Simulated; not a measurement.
## Geometry relaxation of SiO2

System: SiO2 (Fm-3m, 9 atoms in the cell).
Method: DFT PBE, scalar-relativistic, plane waves, PAW, no spin polarisation.

The structure derives from a Materials Project entry. It belongs to a series of runs on one base structure; here: 3 of 3 Zr sites taken by Si, cell and atoms relaxed.

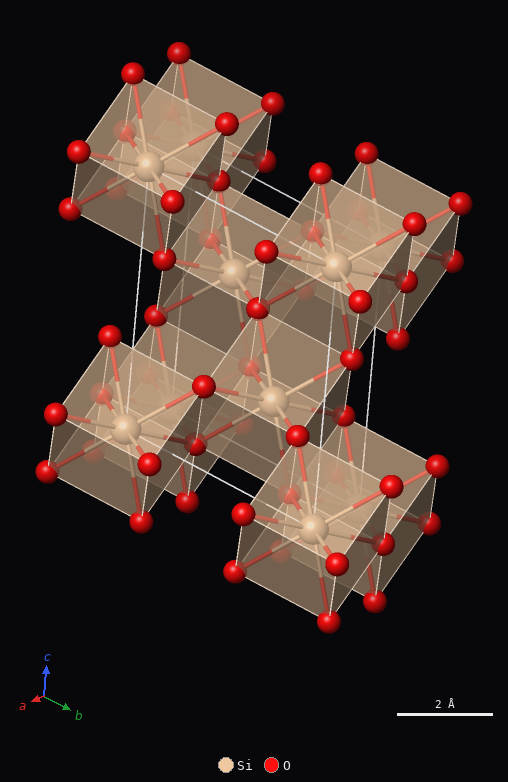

Figure 1. The starting structure (polyhedral view of the cell of the calculation, seen slightly off an axis; polyhedra are completed across the faces of the cell). An atom can appear more than once, as a periodic image.

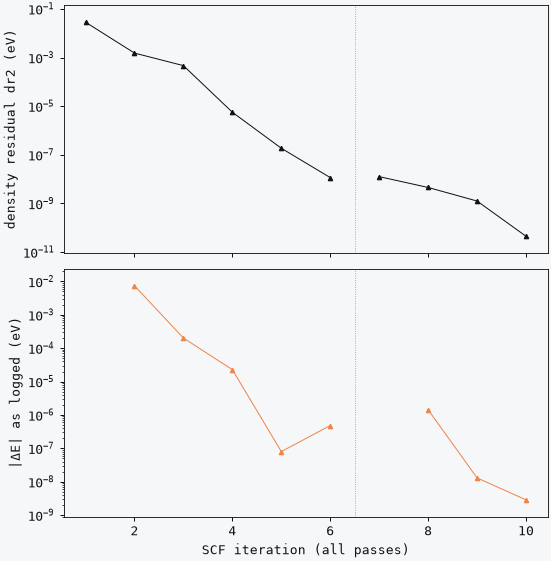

Figure 2. Convergence of the self-consistent field: density residual dr2 and size of the energy change against the SCF iteration. The dotted lines part the SCF passes of the relaxation: geometry steps, rejected trials and re-solves on a re-selected basis. The passes take 6 and 4 iterations.

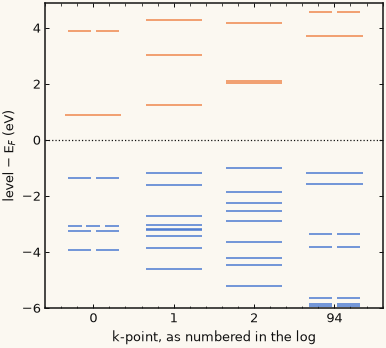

Figure 3. Kohn–Sham levels near the Fermi level (dotted) at the few k-points that the log prints; levels within 0.02 eV of each other stand side by side. Among these points the highest filled and lowest empty levels are 1.90 eV apart; the gap on the full mesh, 1.78 eV, has an edge at a point that isn't printed.

The input that produced these results follows, with the program's output.

**Input**
```yaml
crystal:
  lattice:
    - [0.0, 2.2901153207, -2.2901153207]
    - [4.5802306414, 0.0, 0.0]
    - [-2.2901153207, -4.5802306414, -2.2901153207]
  atoms:
    - { symbol: Si, position: [1.0, 0.0, 1.0] }
    - { symbol: Si, position: [0.3333333333, 0.3333333333, 0.6666666667] }
    - { symbol: Si, position: [0.6666666667, 0.6666666667, 0.3333333333] }
    - { symbol: O, position: [0.1666666667, 0.4166666667, 0.3333333333] }
    - { symbol: O, position: [0.5, 0.75, 0.0] }
    - { symbol: O, position: [0.8333333333, 0.0833333333, 0.6666666667] }
    - { symbol: O, position: [0.8333333333, 0.5833333333, 0.6666666667] }
    - { symbol: O, position: [0.1666666667, 0.9166666667, 0.3333333333] }
    - { symbol: O, position: [0.5, 0.25, 0.0] }
basis:
  ecutwfc: 420
kpoints:
  mp_grid: { grid: [8, 8, 8] }
hamiltonian:
  xc: pbe
scf:
  occupations: { method: gaussian, width: 0.02 }
output:
  forces: true
  stress: true
  eigenvalues: true
relax:
  adjacent_minimum: "off"
  f_tol: 0.015
  max_steps: 60
  cell: { stress_tol: 0.15 }
```

Launch command:
```bash
dft run input.yaml --threads 2 --pin off --max-ram 5120MiB --backend cpu --events-out ev --progress --plain --runs-dir out
```

**What the program printed**
```
Engine: dft, x86_64-unknown-linux-gnu
Pseudopotentials: kind: paw
Pseudopotential: Si, paw, valence charge 4, recommended cutoff 420 eV (normal), Si.paw
Pseudopotential: O, paw, valence charge 6, recommended cutoff 420 eV (normal), O.paw
Functional definition: PBE
  parameter kappa = 0.804
  parameter beta = 0.06672455060314922
  exchange = pbe_x(kappa = kappa, mu = beta*pi^2/3)
  correlation = pbe_c(beta = beta)
Crystal: 9 atoms, lattice volume = 72.065 Å³
Basis set: ecut = 420 eV, 1391 PW (Γ), exchange–correlation on 48×64×80 points (8 copies of the dense FFT grid, shifted against one another)
Bands: 33, of which v1, the nominal top of the filled ones, is band 24 counted from 1 (23 counted from 0)
Symmetry: 24 space group operations
Space group: Fm-3m (ITA 225), of the structure as read, at distance tolerance 4.2e-5 Å
k-points: 95 of 512
Non-local potential: Si, projectors of the file, l = 0: 2, l = 1: 2, l = 2: 2
Non-local potential: O, projectors of the file, l = 0: 2, l = 1: 2, l = 2: 1
PAW form: soft (Blöchl's): semilocal exchange-correlation on the pseudo side does not see the compensation charge
PAW one-centre angular grid: Si, 110 points (default); XC on 64 Gauss nodes
PAW one-centre angular grid: O, 110 points (default); XC on 64 Gauss nodes
Initial density: superposition of atomic densities (neutral atoms: chi_scale 0, normalization atom), corrected by the library's trained network
Initial wavefunctions: pseudopotential atomic-orbital guess
Functional: x = pbe(κ = 0.804, μ = 0.2195149727645171), c = pbe(β = 0.06672455060314922)
SCF iter   1: F=—  HF=-5310.811310 eV  |F-HF|=—  |Δ(HF+E_count)|=         —  Δρ=6.78e-3  dr2=2.85e-2  ethr=1.77e-3  ⟨swp⟩=6.1  Hψ=14843  notcnv=0  defer=3
preconditioner: auto → Resta (q_TF=auto, 2.550 Å⁻¹)  ε∞=4.8  [insulator: Δε(μ)=1.863 eV  Ē_g=15.578 eV  σ=0.020 eV  W_gap=1.00  n_scr=18 (ndim 8)  ℏωp=30.3 eV  f_vac=0.007  D(μ)=0.00/eV (n_scr^D=0)  ε∞_Penn≈4.8]
SCF iter   2: F=—  HF=-5310.803893 eV  |F-HF|=—  |Δ(HF+E_count)|=   7.42e-3  Δρ=1.67e-3  dr2=1.53e-3  ethr=5.94e-5  ⟨swp⟩=2.3  Hψ=6131  notcnv=0  defer=349
SCF iter   3: F=—  HF=-5310.804095 eV  |F-HF|=—  |Δ(HF+E_count)|=   2.02e-4  Δρ=8.78e-4  dr2=4.66e-4  ethr=3.19e-6  ⟨swp⟩=1.2  Hψ=3167  notcnv=0  defer=349
SCF iter   4: F=—  HF=-5310.804118 eV  |F-HF|=—  |Δ(HF+E_count)|=   2.28e-5  Δρ=8.95e-5  dr2=5.65e-6  ethr=9.70e-7  ⟨swp⟩=2.6  Hψ=5328  notcnv=0  defer=349
SCF iter   5: F=—  HF=-5310.804118 eV  |F-HF|=—  |Δ(HF+E_count)|=   8.01e-8  Δρ=2.02e-5  dr2=1.87e-7  ethr=1.18e-8  ⟨swp⟩=2.5  Hψ=5394  notcnv=0  defer=349
SCF iter   6: F=-5310.804119 eV  HF=-5310.804119 eV  |F-HF|=2.53e-8  |Δ(HF+E_count)|=   4.82e-7  Δρ=4.13e-6  dr2=1.16e-8  ethr=2.08e-10  ⟨swp⟩=9.1  Hψ=14609  notcnv=0
SCF 1 converged in 6 iterations: F = -5310.804119 eV  dr2 = 1.16e-8
  greatest PAW one-centre occupation: 0.872 electrons in one spin orbital (limit 2), on the O atom at site 8 (counted from 0), in its partial waves of l = 0
relax step   1: F+E_penalty+E_count = -5310.80411875 eV  Δ(F+E_penalty+E_count) = +0.000e0 eV  max|allowed force component| = 1.333e-5 eV/Å  Δτ_max = 0.0000 Å  P = +0.092 GPa  Ω = 72.065 Å³  (6 SCF iters, dr2 threshold 1.00e-7 eV, accepted)
Initial density: handed on by an earlier stage of this run
Initial wavefunctions: pseudopotential atomic-orbital guess (no wavefunctions were taken with the density)
iter 1 solved again at ethr=3.39e-8 eV; its pass at ethr=3.10e-3 eV (dr2=1.63e-5 eV) is discarded
SCF iter   1: F=—  HF=-5310.804117 eV  |F-HF|=—  |Δ(HF+E_count)|=         —  Δρ=4.32e-6  dr2=1.27e-8  ethr=3.39e-8  ⟨swp⟩=3.5  Hψ=24005  notcnv=0
preconditioner: auto → Resta (q_TF=auto, 2.550 Å⁻¹)  ε∞=4.8  [insulator: Δε(μ)=1.782 eV  Ē_g=15.531 eV  σ=0.020 eV  W_gap=1.00  n_scr=18 (ndim 8)  ℏωp=30.3 eV  f_vac=0.007  D(μ)=0.00/eV (n_scr^D=0)  ε∞_Penn≈4.8]
SCF iter   2: F=—  HF=-5310.804119 eV  |F-HF|=—  |Δ(HF+E_count)|=   1.43e-6  Δρ=2.51e-6  dr2=4.56e-9  ethr=2.64e-11  ⟨swp⟩=2.8  Hψ=5985  notcnv=0
SCF iter   3: F=—  HF=-5310.804119 eV  |F-HF|=—  |Δ(HF+E_count)|=   1.30e-8  Δρ=1.26e-6  dr2=1.26e-9  ethr=9.49e-12  ⟨swp⟩=2.0  Hψ=4915  notcnv=0
SCF iter   4: F=-5310.804119 eV  HF=-5310.804119 eV  |F-HF|=3.64e-12  |Δ(HF+E_count)|=   2.86e-9  Δρ=3.46e-7  dr2=4.49e-11  ethr=1.69e-12  ⟨swp⟩=4.3  Hψ=10544  notcnv=0
SCF 2 converged in 4 iterations: F = -5310.804119 eV  dr2 = 4.49e-11
relax step   2: F+E_penalty+E_count = -5310.80411876 eV  Δ(F+E_penalty+E_count) = -5.954e-9 eV  max|allowed force component| = 1.277e-5 eV/Å  Δτ_max = 0.0000 Å  P = +0.092 GPa  Ω = 72.065 Å³  stress off target by 9.23e-2 GPa  SCF on the basis re-selected at this cell (its energy is not comparable with the rows above)  (4 SCF iters)
basis re-selected at this cell: Δ(F+E_penalty+E_count) = -5.954e-9 eV, ΔP = +0.000 GPa vs the last step (what re-selecting the basis moved, of the pressure what is left beyond the Pulay correction that the steps carried, after the strain that the cell walked since its last selection, with what the two solves' SCF thresholds leave and, on support functions, any second-order correction that the steps lacked; it is no measure of the basis error at this ecutwfc). This SCF's stress stands 9.23e-2 GPa from its target on what of the cell is left free (relax.cell.stress_tol is 1.50e-1 GPa) and its largest allowed force component is 1.28e-5 eV/Å (relax.f_tol is 1.50e-2 eV/Å): within both
SCF converged after 4 iterations
Free energy (F): -5310.804119 eV
Harris-Foulkes:  -5310.804119 eV  (|F-HF|=3.64e-12)
Internal energy: -5310.804119 eV  (E = F + TS)
E sigma→0 (E₀):  -5310.804119 eV
Fermi energy:    12.290774 eV
--- Per-component energies (eV) ---
  E_band       = 141.369829
  E_kinetic    = 1207.493251
  E_local      = -1783.736745  (includes V_loc(G=0)·N_el)
  E_nonlocal   = 349.803340
  E_hartree    = 653.270341
  E_xc         = -614.529054
  E_vxc        = -715.320158  (∫ρ·V_xc dr)
  E_paw        = -2487.389278  (= ΣΔE_a)
  E_vpaw       = -223.425688  (= ΣTr[D̂ρ^β])
  E_aug_tail   = 0.014968  (compensation charges beyond the density's cutoff)
  E_ewald      = -2635.730941
  E_smearing   = -0.000000  (= −TS)
  E_closure    = 0.000000  (closes the sum)
  Σ components = -5310.804119   (vs F -5310.804119, Δ=0.00e0)
--- Forces (eV/Å), atoms counted from 1 ---
  atom   1  Si     0.00000000     0.00000000     0.00000000
  atom   2  Si     0.00000000     0.00000000     0.00000000
  atom   3  Si     0.00000000    -0.00000000     0.00000000
  atom   4  O      0.00001277    -0.00000000     0.00000000
  atom   5  O      0.00001277    -0.00000000    -0.00000000
  atom   6  O      0.00001277    -0.00000000     0.00000000
  atom   7  O     -0.00001277     0.00000000    -0.00000000
  atom   8  O     -0.00001277     0.00000000     0.00000000
  atom   9  O     -0.00001277     0.00000000     0.00000000
  max |Σ_I F_I| component: 2.46e-18 eV/Å
--- Stress (GPa, compression-positive) ---
        0.091228      -0.000000      -0.000000
       -0.000000       0.091903      -0.000435
       -0.000000      -0.000435       0.091903
  P = ⅓ Tr σ = 0.0917 GPa (0.917 kbar)
--- Band table (eV; the first three rows and the last of 95) ---
  k-point 0: bands = ["-11.1521", "-7.8181", "-7.8181", "-7.6779", "-7.6779", "-4.6380", "1.2629", "1.2629", "4.1154", "4.1154", "4.5900", "4.5900", "5.8206", "5.8206", "5.8206", "8.3729", "8.3729", "9.0283", "9.0283", "9.2104", "9.2104", "9.2104", "10.9218", "10.9218", "13.1819", "16.1959", "16.1959", "17.3030", "17.3030", "17.3030", "21.0072", "21.0072", "21.5535"]
  k-point 1: bands = ["-11.0878", "-8.4365", "-8.0284", "-7.2573", "-7.2518", "-4.7186", "0.8250", "1.8347", "3.8086", "4.1291", "4.5466", "5.1623", "5.7028", "5.8240", "5.8807", "7.6821", "8.4238", "8.8577", "9.0605", "9.0932", "9.2638", "9.5868", "10.6808", "11.1254", "13.5444", "15.3349", "16.5758", "17.2915", "17.3761", "17.5116", "20.8476", "20.8764", "21.0101"]
  k-point 2: bands = ["-10.8967", "-9.0604", "-8.2883", "-6.8091", "-6.7708", "-4.9515", "0.5248", "2.5214", "3.6249", "3.7922", "5.0885", "5.3537", "5.8259", "5.8617", "6.0625", "7.0720", "7.8204", "8.0875", "8.6416", "9.4105", "9.7636", "10.0450", "10.4150", "11.2776", "14.3218", "14.3880", "16.4624", "17.3354", "17.5980", "18.1055", "19.9614", "20.0736", "20.1174"]
  k-point 94: bands = ["-8.0667", "-8.0667", "-7.9123", "-7.9123", "-7.6174", "-7.6174", "0.8467", "2.4942", "3.0575", "3.0575", "4.6063", "4.6063", "6.3655", "6.3655", "6.4399", "6.4399", "6.6544", "6.6544", "8.4806", "8.4806", "8.9296", "8.9296", "10.7097", "11.1076", "15.9920", "16.8615", "16.8615", "19.5939", "20.8126", "20.8126", "21.2488", "21.2488", "21.5893"]
--- Relaxed structure (1 steps of the walk, 1 accepted, 1 SCFs on fresh bases) ---
  F+E_penalty+E_count = -5310.80411876 eV   max|allowed force component| = 1.277e-5 eV/Å   (the final SCF, on the basis selected at the relaxed cell)
  cell:  # Å, volume = 72.0648 Å³
    - [0.0, 2.2901153207, -2.2901153207]
    - [4.5802306414, 0.0, 0.0]
    - [-2.2901153207, -4.5802306414, -2.2901153207]
  atoms:
    - { symbol: Si, position: [1.0, -5.551115123125783e-17, 1.0] }
    - { symbol: Si, position: [0.3333333333333333, 0.3333333333333333, 0.6666666666666666] }
    - { symbol: Si, position: [0.6666666666666666, 0.6666666666666667, 0.33333333333333326] }
    - { symbol: O, position: [0.16666666666666666, 0.41666666666666663, 0.3333333333333333] }
    - { symbol: O, position: [0.5, 0.75, 0.0] }
    - { symbol: O, position: [0.8333333333333334, 0.08333333333333331, 0.6666666666666666] }
    - { symbol: O, position: [0.8333333333333334, 0.5833333333333333, 0.6666666666666666] }
    - { symbol: O, position: [0.16666666666666666, 0.9166666666666667, 0.3333333333333333] }
    - { symbol: O, position: [0.5, 0.25, 0.0] }
```

**Trajectory as extended XYZ (Å, eV, eV/Å), 2 frames, from step=1 to step=2**
```
9
Lattice="0.0000 2.2901 -2.2901 4.5802 0.0000 0.0000 -2.2901 -4.5802 -2.2901" Properties=species:S:1:pos:R:3:forces:R:3 step=1 energy=-5310.80412 pressure_GPa=0.09
Si   -2.2901   -2.2901   -4.5802    0.0000   0.0000   0.0000
Si    0.0000   -2.2901   -2.2901    0.0000   0.0000   0.0000
Si    2.2901    0.0000   -2.2901    0.0000   0.0000   0.0000
O     1.1451   -1.1451   -1.1451    0.0000   0.0000   0.0000
O     3.4352    1.1451   -1.1451    0.0000   0.0000   0.0000
O    -1.1451   -1.1451   -3.4352    0.0000   0.0000   0.0000
O     1.1451   -1.1451   -3.4352    0.0000   0.0000   0.0000
O     3.4352   -1.1451   -1.1451    0.0000   0.0000   0.0000
O     1.1451    1.1451   -1.1451    0.0000   0.0000   0.0000
9
Lattice="0.0000 2.2901 -2.2901 4.5802 0.0000 0.0000 -2.2901 -4.5802 -2.2901" Properties=species:S:1:pos:R:3:forces:R:3 step=2 energy=-5310.80412 pressure_GPa=0.09
Si   -2.2901   -2.2901   -4.5802    0.0000   0.0000   0.0000
Si    0.0000   -2.2901   -2.2901    0.0000   0.0000   0.0000
Si    2.2901    0.0000   -2.2901    0.0000   0.0000   0.0000
O     1.1451   -1.1451   -1.1451    0.0000   0.0000   0.0000
O     3.4352    1.1451   -1.1451    0.0000   0.0000   0.0000
O    -1.1451   -1.1451   -3.4352    0.0000   0.0000   0.0000
O     1.1451   -1.1451   -3.4352    0.0000   0.0000   0.0000
O     3.4352   -1.1451   -1.1451    0.0000   0.0000   0.0000
O     1.1451    1.1451   -1.1451    0.0000   0.0000   0.0000
```

**Results in brief**

- outcome: converged
- space group (tolerance 0.01 Å): Fm-3m (225)
- electrons treated: 48
- free energy: −5310.8041 eV
- Fermi energy: 12.291 eV
- gap on the k-point mesh: 1.78 eV
- pressure: 0.09 GPa
- final volume: 72.06 Å³
- largest force (length of the vector) at the end: under 0.001 eV/Å
- final cell: a = 3.239 Å, b = 4.580 Å, c = 5.610 Å, α = 114.09°, β = 106.78°, γ = 90.00°
- hardware: 2 threads of AMD EPYC (Zen 5), 32 GiB of memory available, shared host
- wall time: 3.8 s (CPU time 7.5 s)
- peak memory: 0.53 GiB
